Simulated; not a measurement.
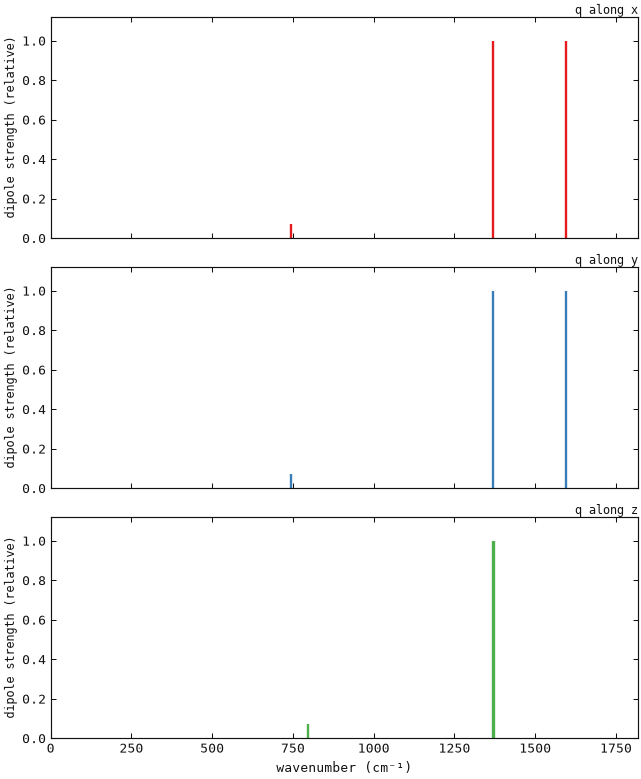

The plot gives the computed polar optical modes, transverse and longitudinal, for each direction of approach to the zone centre. Each panel is scaled to its strongest line.

Method: optical phonons of an insulator on the approach to the zone centre along x, y and z with the field of polar modes, imaginary frequencies are negative; plane waves with PAW datasets. Level: PBEsol, no spin polarisation.

### For which of these solids was it computed?
A. ZnSe, F-43m (No. 216), 22.7 Å³/atom
B. GaN, F-43m (No. 216), 11.6 Å³/atom
C. BN, R3m (No. 160), 8.9 Å³/atom

C, BN: strongest line at 1367.8, highest clear line at 1596.3 cm⁻¹. The others give: GaN, strongest line at 520.9, highest clear line at 694.5 cm⁻¹; ZnSe, strongest line at 203.2, highest clear line at 241.2 cm⁻¹.

For BN, limits of the calculation: structure snapped to symmetry; symmetry narrowed by fft grid.

For GaN, limits of the calculation: response not fully shown to be converged on the k mesh.

For ZnSe, limits of the calculation: response not fully shown to be converged on the k mesh.

Cost: 3 timed runs behind this (PBEsol phonon) needed 40 to 98 s of wall time each, on one thread of various AMD EPYC and Intel Xeon processors. Launch command: `dft run input.yaml --threads 1 --pin off --max-ram 3072MiB --backend cpu --events-out ev --progress --plain --runs-dir out`. The hosts were shared, so the times are rough. The program was a development build.
